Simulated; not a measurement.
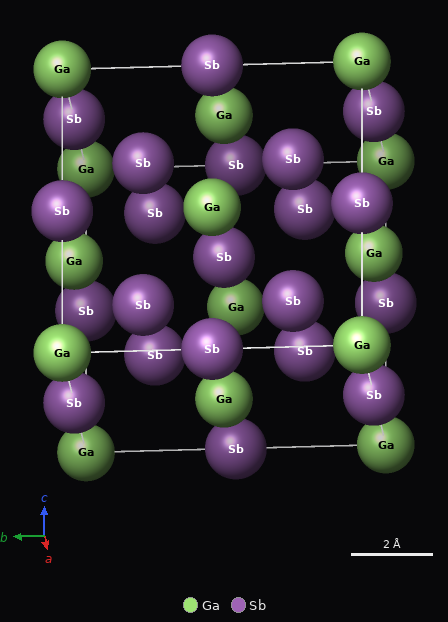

The input geometry (spheres-only view of the cell 4 times as large as that of the calculation, set on its symmetry axes, seen at an oblique angle).

## Geometry relaxation, with input and output: GaSb₃ (part 1 of 2)

The run: geometry relaxation of GaSb₃ (4 atoms in the cell). Method and program: DFT PBE, scalar-relativistic, plane waves, PAW, no spin polarisation.

The structure comes from a database or a generator, so it may or may not be a known phase.

**Input**
```yaml
crystal:
  lattice:
    - [0.0, 3.73059511, 3.73059511]
    - [3.73059511, 0.0, 3.73059511]
    - [3.73059511, 3.73059511, 0.0]
  atoms:
    - { symbol: Ga, position: [0.0, 0.0, 0.0] }
    - { symbol: Sb, position: [0.25, 0.25, 0.25] }
    - { symbol: Sb, position: [0.75, 0.75, 0.75] }
    - { symbol: Sb, position: [0.5, 0.5, 0.5] }
basis:
  ecutwfc: 420
kpoints:
  mp_grid: { grid: [12, 12, 12] }
hamiltonian:
  xc: pbe
scf:
  occupations: { method: gaussian, width: 0.1 }
output:
  forces: true
  stress: true
  eigenvalues: true
  write_density: true
  write_potential: true
  elf: true
  volumetric_format: npy
relax:
  adjacent_minimum: "off"
  f_tol: 0.01
  max_steps: 80
  cell: { stress_tol: 0.05 }
```

Run as:
```bash
dft run input.yaml --threads 1 --pin off --max-ram 2560MiB --backend cpu --events-out ev --progress --plain --runs-dir out
```

**What the program printed**
```
Engine: dft, x86_64-unknown-linux-gnu
Pseudopotentials: kind: paw
Pseudopotential: Ga, paw, valence charge 13, recommended cutoff 420 eV (normal), Ga.paw
Pseudopotential: Sb, paw, valence charge 15, recommended cutoff 420 eV (normal), Sb.paw
Functional definition: PBE
  parameter kappa = 0.804
  parameter beta = 0.06672455060314922
  exchange = pbe_x(kappa = kappa, mu = beta*pi^2/3)
  correlation = pbe_c(beta = beta)
Crystal: 4 atoms, lattice volume = 103.840 Å³
Basis set: ecut = 420 eV, 2085 PW (Γ), exchange–correlation on 72×72×72 points (8 copies of the dense FFT grid, shifted against one another)
Bands: 35, of which v1, the nominal top of the filled ones, is band 29 counted from 1 (28 counted from 0)
Symmetry: 48 space group operations
Space group: Fm-3m (ITA 225), of the structure as read, at distance tolerance 4.7e-5 Å
k-points: 72 of 1728
Non-local potential: Ga, projectors of the file, l = 0: 2, l = 1: 2, l = 2: 3, l = 3: 1
Non-local potential: Sb, projectors of the file, l = 0: 2, l = 1: 2, l = 2: 2, l = 3: 2
PAW form: soft (Blöchl's): semilocal exchange-correlation on the pseudo side does not see the compensation charge
PAW one-centre angular grid: Ga, 590 points (default); XC on 64 Gauss nodes
PAW one-centre angular grid: Sb, 590 points (default); XC on 64 Gauss nodes
Initial density: superposition of atomic densities (neutral atoms: chi_scale 0, normalization atom), corrected by the library's trained network
Initial wavefunctions: pseudopotential atomic-orbital guess
Functional: x = pbe(κ = 0.804, μ = 0.2195149727645171), c = pbe(β = 0.06672455060314922)
SCF iter   1: F=—  HF=-23235.690061 eV  |F-HF|=—  |Δ(HF+E_count)|=         —  Δρ=1.74e-3  dr2=5.76e-3  ethr=1.77e-3  ⟨swp⟩=9.0  Hψ=10990  notcnv=0
preconditioner: auto → Kerker (q_TF=auto, 2.476 Å⁻¹)  [metal: Δε(μ)=0.037 eV  Ē_g=10.964 eV  σ=0.100 eV  W_gap=0.21  n_scr=26 (ndim 8)  ℏωp=19.3 eV  f_vac=0.000  D(μ)=2.13/eV (n_scr^D=14)]
SCF iter   2: F=—  HF=-23235.687012 eV  |F-HF|=—  |Δ(HF+E_count)|=   3.05e-3  Δρ=1.03e-3  dr2=1.84e-3  ethr=9.93e-6  ⟨swp⟩=2.0  Hψ=5138  notcnv=0
SCF iter   3: F=—  HF=-23235.686663 eV  |F-HF|=—  |Δ(HF+E_count)|=   3.49e-4  Δρ=3.48e-4  dr2=2.18e-4  ethr=3.17e-6  ⟨swp⟩=2.4  Hψ=3772  notcnv=0
SCF iter   4: F=—  HF=-23235.686614 eV  |F-HF|=—  |Δ(HF+E_count)|=   4.90e-5  Δρ=1.49e-4  dr2=1.23e-5  ethr=3.76e-7  ⟨swp⟩=2.0  Hψ=3462  notcnv=0
SCF iter   5: F=—  HF=-23235.686613 eV  |F-HF|=—  |Δ(HF+E_count)|=   1.08e-6  Δρ=5.66e-5  dr2=2.94e-6  ethr=2.12e-8  ⟨swp⟩=2.0  Hψ=4548  notcnv=0
SCF iter   6: F=—  HF=-23235.686611 eV  |F-HF|=—  |Δ(HF+E_count)|=   2.10e-6  Δρ=2.15e-5  dr2=5.79e-7  ethr=5.06e-9  ⟨swp⟩=2.0  Hψ=3447  notcnv=0
SCF iter   7: F=-23235.686611 eV  HF=-23235.686611 eV  |F-HF|=4.75e-8  |Δ(HF+E_count)|=   5.70e-8  Δρ=8.06e-6  dr2=4.73e-8  ethr=1.72e-10  ⟨swp⟩=10.1  Hψ=16786  notcnv=0
SCF 1 converged in 7 iterations: F = -23235.686611 eV  dr2 = 4.73e-8
  greatest PAW one-centre occupation: 0.996 electrons in one spin orbital (limit 2), on the Sb atom at site 3 (counted from 0), in its partial waves of l = 2
relax step   1: F+E_penalty+E_count = -23235.68661070 eV  Δ(F+E_penalty+E_count) = +0.000e0 eV  max|allowed force component| = 1.099e-17 eV/Å  Δτ_max = 0.0000 Å  P = -0.550 GPa  Ω = 103.840 Å³  (7 SCF iters, dr2 threshold 1.00e-7 eV, accepted)
Crystal: 4 atoms, lattice volume = 102.425 Å³
Basis set: ecut = 420 eV, 1989 PW (Γ), exchange–correlation on 72×72×72 points (8 copies of the dense FFT grid, shifted against one another)
Initial density: handed on by an earlier stage of this run
Initial wavefunctions: those handed on with the density
iter 1 solved again at ethr=1.79e-7 eV; its pass at ethr=3.10e-3 eV (dr2=1.04e-4 eV) is discarded
SCF iter   1: F=—  HF=-23235.688635 eV  |F-HF|=—  |Δ(HF+E_count)|=         —  Δρ=2.22e-4  dr2=1.06e-4  ethr=1.79e-7  ⟨swp⟩=2.2  Hψ=13337  notcnv=0
preconditioner: auto → Kerker (q_TF=auto, 2.482 Å⁻¹)  [metal: Δε(μ)=0.033 eV  Ē_g=11.050 eV  σ=0.100 eV  W_gap=0.18  n_scr=26 (ndim 8)  ℏωp=19.4 eV  f_vac=0.000  D(μ)=2.07/eV (n_scr^D=14)]
SCF iter   2: F=—  HF=-23235.688625 eV  |F-HF|=—  |Δ(HF+E_count)|=   9.53e-6  Δρ=1.48e-4  dr2=4.68e-5  ethr=1.79e-7  ⟨swp⟩=1.3  Hψ=2549  notcnv=0
SCF iter   3: F=—  HF=-23235.688618 eV  |F-HF|=—  |Δ(HF+E_count)|=   7.33e-6  Δρ=3.76e-5  dr2=1.35e-6  ethr=8.07e-8  ⟨swp⟩=2.0  Hψ=3541  notcnv=0
SCF iter   4: F=-23235.688617 eV  HF=-23235.688617 eV  |F-HF|=9.28e-9  |Δ(HF+E_count)|=   8.65e-7  Δρ=1.20e-5  dr2=1.05e-7  ethr=6.90e-10  ⟨swp⟩=11.5  Hψ=20803  notcnv=0
SCF 2 converged in 4 iterations: F = -23235.688617 eV  dr2 = 1.05e-7
relax step   2: F+E_penalty+E_count = -23235.68861717 eV  Δ(F+E_penalty+E_count) = -2.006e-3 eV  max|allowed force component| = 6.881e-17 eV/Å  Δτ_max = 0.0000 Å  P = +0.180 GPa  Ω = 102.425 Å³  energy of the carried Pulay correction = +3.246e-4 eV  (4 SCF iters, dr2 threshold 4.00e-7 eV, accepted)
Crystal: 4 atoms, lattice volume = 102.770 Å³
iter 1 solved again at ethr=1.80e-8 eV; its pass at ethr=3.10e-3 eV (dr2=1.04e-5 eV) is discarded
SCF iter   1: F=—  HF=-23235.688726 eV  |F-HF|=—  |Δ(HF+E_count)|=         —  Δρ=5.55e-5  dr2=5.76e-6  ethr=1.80e-8  ⟨swp⟩=3.0  Hψ=12900  notcnv=0
preconditioner: auto → Kerker (q_TF=auto, 2.480 Å⁻¹)  [metal: Δε(μ)=0.018 eV  Ē_g=11.031 eV  σ=0.100 eV  W_gap=0.10  n_scr=26 (ndim 8)  ℏωp=19.4 eV  f_vac=0.000  D(μ)=2.09/eV (n_scr^D=14)]
SCF iter   2: F=—  HF=-23235.688727 eV  |F-HF|=—  |Δ(HF+E_count)|=   7.04e-7  Δρ=3.53e-5  dr2=2.41e-6  ethr=9.94e-9  ⟨swp⟩=1.3  Hψ=2552  notcnv=0
SCF iter   3: F=—  HF=-23235.688726 eV  |F-HF|=—  |Δ(HF+E_count)|=   3.51e-7  Δρ=1.19e-5  dr2=1.44e-7  ethr=4.15e-9  ⟨swp⟩=2.0  Hψ=3541  notcnv=0
SCF iter   4: F=-23235.688726 eV  HF=-23235.688726 eV  |F-HF|=2.06e-9  |Δ(HF+E_count)|=   9.10e-8  Δρ=2.79e-6  dr2=7.66e-9  ethr=1.39e-10  ⟨swp⟩=9.1  Hψ=15103  notcnv=0
SCF 3 converged in 4 iterations: F = -23235.688726 eV  dr2 = 7.66e-9
relax step   3: F+E_penalty+E_count = -23235.68872625 eV  Δ(F+E_penalty+E_count) = -1.091e-4 eV  max|allowed force component| = 4.857e-17 eV/Å  Δτ_max = 0.0000 Å  P = -0.004 GPa  Ω = 102.770 Å³  energy of the carried Pulay correction = +2.450e-4 eV  (4 SCF iters, dr2 threshold 8.09e-8 eV, accepted)
Initial wavefunctions: pseudopotential atomic-orbital guess (no wavefunctions were taken with the density)
iter 1 solved again at ethr=3.01e-7 eV; its pass at ethr=3.10e-3 eV (dr2=1.75e-4 eV) is discarded
SCF iter   1: F=—  HF=-23235.688473 eV  |F-HF|=—  |Δ(HF+E_count)|=         —  Δρ=1.10e-5  dr2=3.14e-8  ethr=3.01e-7  ⟨swp⟩=3.0  Hψ=16736  notcnv=0
eigensolver tolerance schedule: the retry pair's looser diagonalisation over-reported the residual by 5553.25 of it (diagonalisation noise at 1.17 of the residual, at the tolerance the schedule requests for it); recorded, not acted on — ethr = c·dr2/N_el stays at c = 1.0e-1
preconditioner: auto → Kerker (q_TF=auto, 2.480 Å⁻¹)  [metal: Δε(μ)=0.018 eV  Ē_g=11.032 eV  σ=0.100 eV  W_gap=0.10  n_scr=26 (ndim 8)  ℏωp=19.4 eV  f_vac=0.000  D(μ)=2.09/eV (n_scr^D=14)]
SCF iter   2: F=—  HF=-23235.688474 eV  |F-HF|=—  |Δ(HF+E_count)|=   7.62e-7  Δρ=8.53e-6  dr2=3.15e-8  ethr=5.42e-11  ⟨swp⟩=3.1  Hψ=5557  notcnv=0
SCF iter   3: F=—  HF=-23235.688474 eV  |F-HF|=—  |Δ(HF+E_count)|=   5.03e-9  Δρ=3.08e-6  dr2=5.09e-9  ethr=5.42e-11  ⟨swp⟩=2.0  Hψ=3424  notcnv=0
SCF iter   4: F=—  HF=-23235.688474 eV  |F-HF|=—  |Δ(HF+E_count)|=  5.60e-10  Δρ=5.21e-7  dr2=5.31e-10  ethr=8.78e-12  ⟨swp⟩=2.0  Hψ=3508  notcnv=0
SCF iter   5: F=—  HF=-23235.688474 eV  |F-HF|=—  |Δ(HF+E_count)|=  5.46e-11  Δρ=2.38e-7  dr2=4.24e-11  ethr=1.00e-12  ⟨swp⟩=2.2  Hψ=3925  notcnv=0
SCF iter   6: F=-23235.688474 eV  HF=-23235.688474 eV  |F-HF|=3.64e-12  |Δ(HF+E_count)|=  2.18e-11  Δρ=7.40e-8  dr2=4.64e-12  ethr=1.00e-12  ⟨swp⟩=6.2  Hψ=10837  notcnv=0
SCF 4 converged in 6 iterations: F = -23235.688474 eV  dr2 = 4.64e-12
relax step   4: F+E_penalty+E_count = -23235.68847386 eV  Δ(F+E_penalty+E_count) = +2.524e-4 eV  max|allowed force component| = 3.932e-17 eV/Å  Δτ_max = 0.0000 Å  P = -0.003 GPa  Ω = 102.770 Å³  stress off target by 2.57e-3 GPa  SCF on the basis re-selected at this cell (its energy is not comparable with the rows above)  (6 SCF iters)
```

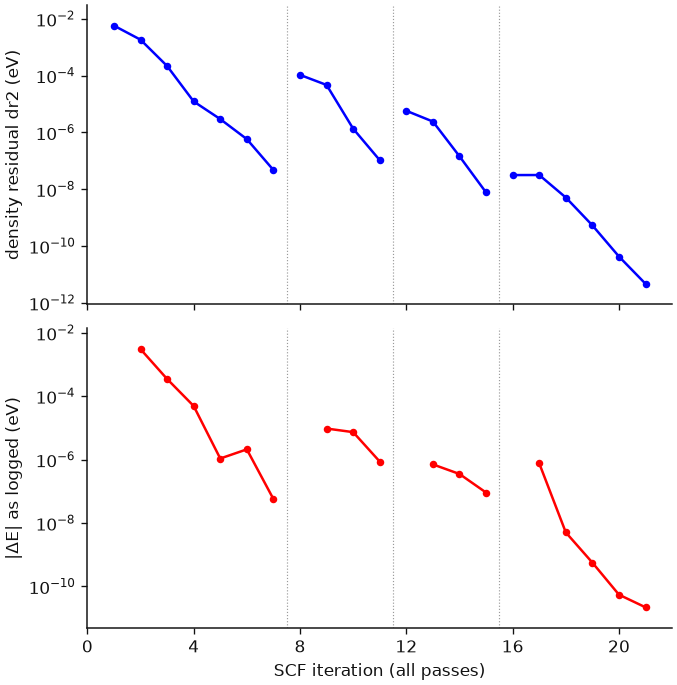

Convergence of the self-consistent field: density residual dr2 and size of the energy change against the SCF iteration. The dotted lines part the SCF passes of the relaxation: geometry steps, rejected trials and re-solves on a re-selected basis. The passes take 7, 4, 4 and 6 iterations.

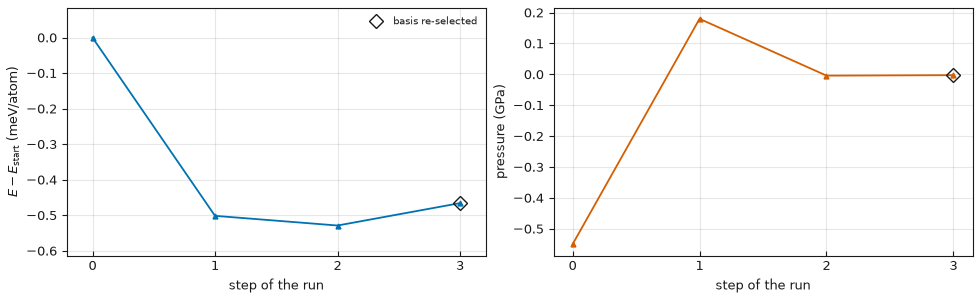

Progress of the relaxation, step by step (the first geometry is step 0 here and step 1 in the log). The energy falls by 0.5 meV per atom in 2 geometry steps. All forces vanish by symmetry, so only the cell relaxes. The pressure goes from −0.55 to 0.00 GPa. No atom moves by more than 0.005 Å relative to the cell. A last SCF at the same geometry on a re-selected plane-wave basis shifts the energy by +0.1 meV per atom.

```
basis re-selected at this cell: Δ(F+E_penalty+E_count) = +2.524e-4 eV, ΔP = +0.001 GPa vs the last step (what re-selecting the basis moved, of the pressure what is left beyond the Pulay correction that the steps carried, after the strain that the cell walked since its last selection, with what the two solves' SCF thresholds leave and, on support functions, any second-order correction that the steps lacked; it is no measure of the basis error at this ecutwfc). This SCF's stress stands 2.57e-3 GPa from its target on what of the cell is left free (relax.cell.stress_tol is 5.00e-2 GPa) and its largest allowed force component is 3.93e-17 eV/Å (relax.f_tol is 1.00e-2 eV/Å): within both
SCF converged after 6 iterations
Free energy (F): -23235.688474 eV
Harris-Foulkes:  -23235.688474 eV  (|F-HF|=3.64e-12)
Internal energy: -23235.678016 eV  (E = F + TS)
E sigma→0 (E₀):  -23235.683245 eV
Entropy (-TS):   -0.010458 eV (-2.615 meV/atom)
Fermi energy:    10.816507 eV
```

Time and hardware: the PBE cell relaxation behind this (4 atoms in its input) took 82 s of wall time on one thread of Intel Xeon at 2.7 GHz, with a peak memory of 0.54 GiB. The host was shared, and the program was a development build.
